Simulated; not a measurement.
Single-point calculation of GaAs (part 2 of 2)

Continued. System: GaAs (slab, 16 atoms in the cell). Method: DFT PBE, scalar-relativistic, plane waves, PAW, no spin polarisation; cutoff 420 eV, 2×2×1 k-mesh, Gaussian smearing of 0.05 eV. The structure derives from an entry of the Crystallography Open Database. It belongs to a series of runs on one base structure; here: the slab at its places in the relaxed adsorbed structure.

Geometry of the input (Å; fractional positions):
```
8.1252  0.0000  0.0000
-4.0626  7.0366  0.0000
0.0000  0.0000  25.5284
As 0.5000  0.0000  0.3134
As 0.5000  0.5000  0.3134
As 0.0000  0.0000  0.3134
As -0.0000  0.5000  0.3134
Ga 0.1667  0.8333  0.3459
Ga 0.1667  0.3333  0.3459
Ga 0.6667  0.8333  0.3459
Ga 0.6667  0.3333  0.3459
As 0.6682  0.8342  0.4504
As 0.6667  0.3333  0.4521
As 0.1661  0.8342  0.4504
As 0.1660  0.3320  0.4504
Ga 0.3335  0.6668  0.4743
Ga 0.3330  0.1666  0.4789
Ga 0.8337  0.6672  0.4789
Ga 0.8336  0.1666  0.4790
```

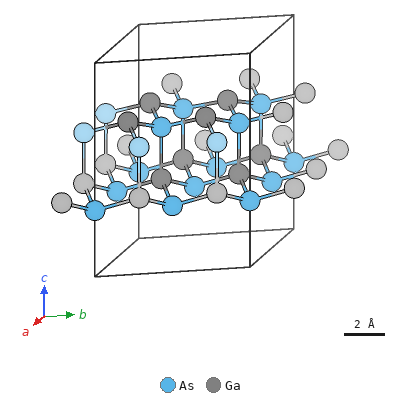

Figure 1. The input geometry (ball-and-stick view of the cell of the calculation, with the vacuum cut short, seen slightly off an axis; neighbours outside the cell are drawn fainter). An atom can appear more than once, as a periodic image.

## Output, continued
```
  k-point 1: bands = ["-37.1271", "-37.1267", "-37.1267", "-37.1168", "-37.1166", "-37.1165", "-37.1161", "-37.1159", "-37.1158", "-37.1130", "-37.1050", "-37.1046", "-37.1045", "-37.1024", "-37.1023", "-37.1023", "-37.1018", "-37.1017", "-37.0887", "-37.0887", "-35.7694", "-35.7690", "-35.7688", "-35.7685", "-35.7680", "-35.7680", "-35.7669", "-35.7666", "-35.7665", "-35.7625", "-35.7622", "-35.7621", "-35.7617", "-35.7613", "-35.7612", "-35.7453", "-35.7452", "-35.7416", "-35.7382", "-35.7381", "-16.8914", "-16.8695", "-16.8686", "-16.8593", "-16.8263", "-16.8231", "-16.8196", "-16.8069", "-16.8062", "-16.7998", "-16.7936", "-16.7913", "-16.7563", "-16.7553", "-16.7318", "-16.7285", "-16.7168", "-16.7052", "-16.7032", "-16.6964", "-15.6613", "-15.6593", "-15.6467", "-15.6450", "-15.6225", "-15.6213", "-15.6045", "-15.6040", "-15.5893", "-15.5891", "-15.5855", "-15.5855", "-15.5279", "-15.5278", "-15.5263", "-15.5253", "-15.5055", "-15.5051", "-15.4975", "-15.4969", "-13.1924", "-13.1712", "-12.4190", "-12.4047", "-11.5738", "-11.5649", "-10.8249", "-10.8168", "-8.0395", "-8.0215", "-6.8129", "-6.7859", "-6.7786", "-6.7368", "-5.6130", "-5.5722", "-5.0995", "-5.0674", "-4.0421", "-4.0336", "-3.8110", "-3.8065", "-3.6284", "-3.6263", "-3.4817", "-3.4441", "-2.2494", "-2.2094", "-1.8768", "-1.8685", "-1.6329", "-1.6193", "-0.9410", "-0.8512", "-0.4950", "-0.3960", "0.4617", "0.5012", "1.6188", "1.6253", "1.6507", "1.6956", "2.4908", "2.5641", "2.5757", "2.6137", "2.9924", "3.0430", "3.0820", "3.1856", "3.5142", "3.5238", "3.5253", "3.5739", "3.8076"]
  k-point 2: bands = ["-37.1270", "-37.1269", "-37.1266", "-37.1168", "-37.1167", "-37.1165", "-37.1160", "-37.1160", "-37.1157", "-37.1130", "-37.1049", "-37.1048", "-37.1044", "-37.1023", "-37.1023", "-37.1023", "-37.1020", "-37.1016", "-37.0887", "-37.0887", "-35.7693", "-35.7691", "-35.7688", "-35.7684", "-35.7682", "-35.7679", "-35.7668", "-35.7668", "-35.7665", "-35.7625", "-35.7624", "-35.7621", "-35.7616", "-35.7615", "-35.7611", "-35.7452", "-35.7452", "-35.7416", "-35.7382", "-35.7381", "-16.8914", "-16.8697", "-16.8686", "-16.8592", "-16.8260", "-16.8232", "-16.8199", "-16.8071", "-16.8062", "-16.7995", "-16.7935", "-16.7915", "-16.7563", "-16.7553", "-16.7318", "-16.7288", "-16.7164", "-16.7055", "-16.7030", "-16.6965", "-15.6612", "-15.6594", "-15.6467", "-15.6451", "-15.6224", "-15.6213", "-15.6045", "-15.6041", "-15.5893", "-15.5891", "-15.5855", "-15.5855", "-15.5279", "-15.5278", "-15.5263", "-15.5254", "-15.5055", "-15.5052", "-15.4975", "-15.4969", "-13.1920", "-13.1715", "-12.4190", "-12.4051", "-11.5737", "-11.5650", "-10.8248", "-10.8169", "-8.0384", "-8.0206", "-6.8131", "-6.7858", "-6.7784", "-6.7384", "-5.6126", "-5.5731", "-5.0996", "-5.0687", "-4.0419", "-4.0338", "-3.8114", "-3.8068", "-3.6284", "-3.6263", "-3.4802", "-3.4436", "-2.2485", "-2.2101", "-1.8766", "-1.8686", "-1.6325", "-1.6192", "-0.9386", "-0.8530", "-0.4941", "-0.3969", "0.4630", "0.5016", "1.6190", "1.6253", "1.6499", "1.6932", "2.4919", "2.5636", "2.5776", "2.6151", "2.9936", "3.0428", "3.0842", "3.1837", "3.5144", "3.5235", "3.5249", "3.5727", "3.8088"]
  k-point 3: bands = ["-37.1270", "-37.1269", "-37.1266", "-37.1168", "-37.1167", "-37.1165", "-37.1160", "-37.1160", "-37.1157", "-37.1130", "-37.1049", "-37.1048", "-37.1044", "-37.1023", "-37.1023", "-37.1023", "-37.1020", "-37.1016", "-37.0887", "-37.0887", "-35.7693", "-35.7691", "-35.7688", "-35.7684", "-35.7682", "-35.7679", "-35.7668", "-35.7668", "-35.7665", "-35.7625", "-35.7624", "-35.7621", "-35.7616", "-35.7615", "-35.7611", "-35.7452", "-35.7452", "-35.7416", "-35.7382", "-35.7381", "-16.8914", "-16.8697", "-16.8686", "-16.8592", "-16.8260", "-16.8232", "-16.8199", "-16.8070", "-16.8062", "-16.7995", "-16.7935", "-16.7915", "-16.7563", "-16.7553", "-16.7318", "-16.7288", "-16.7164", "-16.7055", "-16.7030", "-16.6965", "-15.6611", "-15.6595", "-15.6467", "-15.6451", "-15.6224", "-15.6214", "-15.6045", "-15.6041", "-15.5893", "-15.5891", "-15.5856", "-15.5854", "-15.5279", "-15.5277", "-15.5262", "-15.5254", "-15.5054", "-15.5052", "-15.4975", "-15.4970", "-13.1920", "-13.1715", "-12.4187", "-12.4052", "-11.5737", "-11.5650", "-10.8249", "-10.8169", "-8.0392", "-8.0206", "-6.8129", "-6.7857", "-6.7781", "-6.7384", "-5.6122", "-5.5733", "-5.0990", "-5.0688", "-4.0417", "-4.0340", "-3.8112", "-3.8069", "-3.6285", "-3.6263", "-3.4808", "-3.4436", "-2.2482", "-2.2105", "-1.8766", "-1.8686", "-1.6326", "-1.6194", "-0.9383", "-0.8536", "-0.4938", "-0.3970", "0.4625", "0.5012", "1.6193", "1.6264", "1.6498", "1.6928", "2.4921", "2.5632", "2.5771", "2.6150", "2.9937", "3.0422", "3.0845", "3.1830", "3.5147", "3.5232", "3.5248", "3.5732", "3.8097"]
```

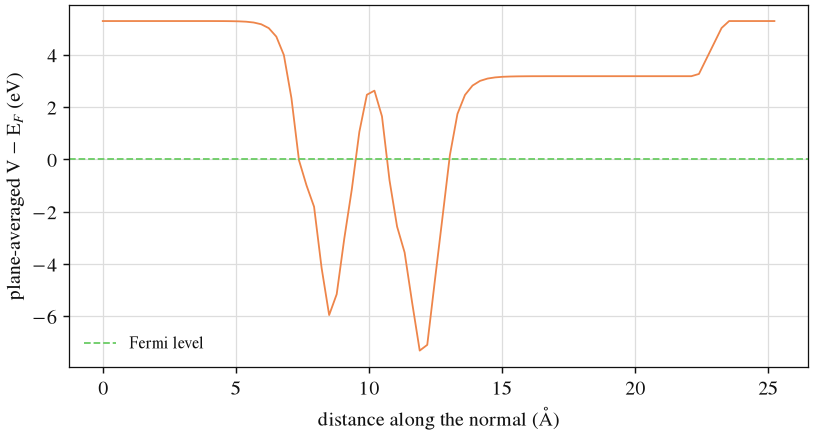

Figure 2. Plane average of the electrostatic potential energy of an electron across the cell, from the Fermi level. The vacuum level lies 3.18 eV above the Fermi level on the upper side and 5.29 eV on the lower.

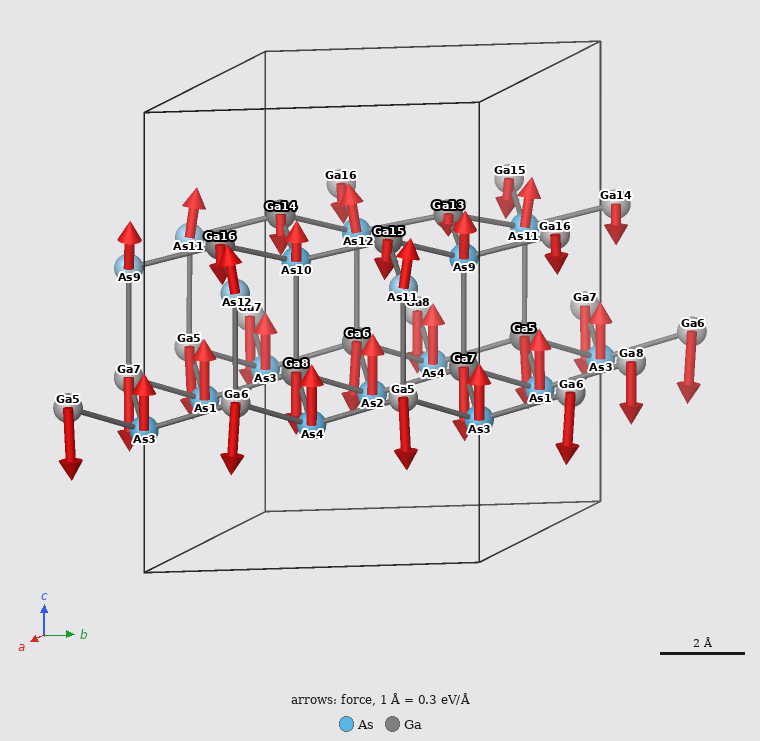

Figure 3. Forces on the atoms as red arrows (ball-and-stick view of the cell of the calculation, with the vacuum cut short, seen slightly off an axis; neighbours outside the cell are drawn fainter; atoms are numbered from 1 in the order of the input). The largest act on Ga5, Ga6, Ga7 (0.54 eV/Å); Ga8 (0.46 eV/Å); As1, As2, As4 (0.45 eV/Å); As3 (0.42 eV/Å), among others. The geometry is not a stationary point of this energy.

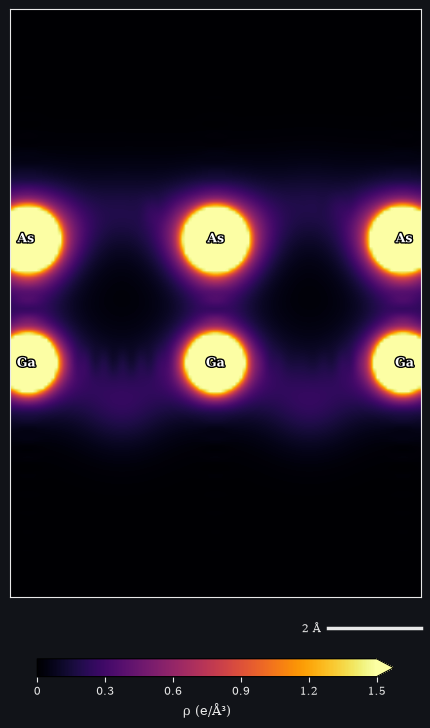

Figure 4. Valence electron density on the (100) plane of the calculation cell, a cut from vacuum to vacuum. Ga–As (2.67 Å): the density is about 0.35 e/Å³ at the midpoint, with its minimum of 0.26 e/Å³ about 1.2 Å from Ga. The density dies away to nearly zero in the vacuum. The fields are those of the smooth PAW valence density.

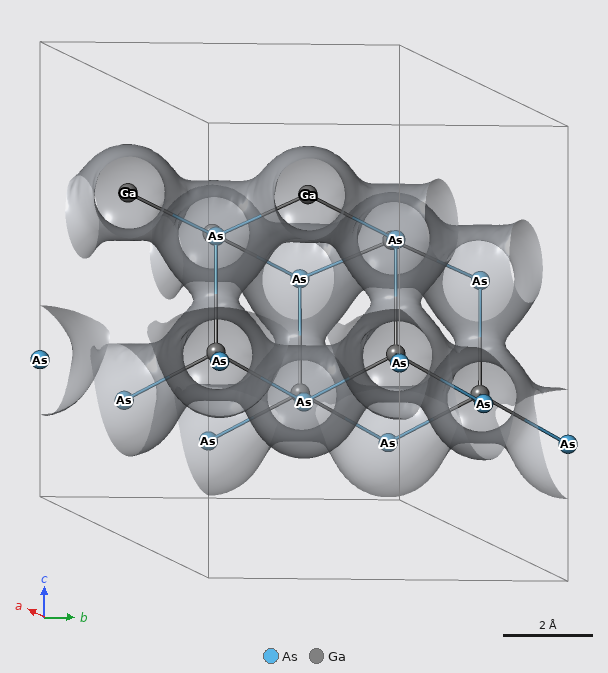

Figure 5. Isosurface of the valence charge density (pseudo) at 0.2 e/Å³ (grey), seen at an oblique angle. Sticks mark near contacts. At this value the density is joined into sheets; it holds about 90 % of the electrons treated as valence (semicore included). On the grid the lowest density along these lines, outside the cores, is 0.49 e/Å³ (Ga–As, 2.43 Å), 0.45 e/Å³ (Ga–As, 2.49 Å), 0.26 e/Å³ (Ga–As, 2.67 Å) and 0.24 e/Å³ (Ga–As, 2.71 Å).

## Summary

```tsv
quantity	value
outcome	converged
electrons treated	224
free energy	−69112.4615 eV
vacuum level above the Fermi level, top face	3.18 eV
vacuum level above the Fermi level, bottom face	5.29 eV
Fermi energy	−1.080 eV
gap on the k-point mesh	0.05 eV
vacuum level above the Fermi level (upper face)	3.18 eV
largest force (length of the vector)	0.540 eV/Å
wall time	11 s (CPU time 40 s)
peak memory	3.8 GiB
```

Hardware used: 4 threads of Intel Xeon Platinum 8488C (Sapphire Rapids). The host was shared with other jobs. The program was a development build.
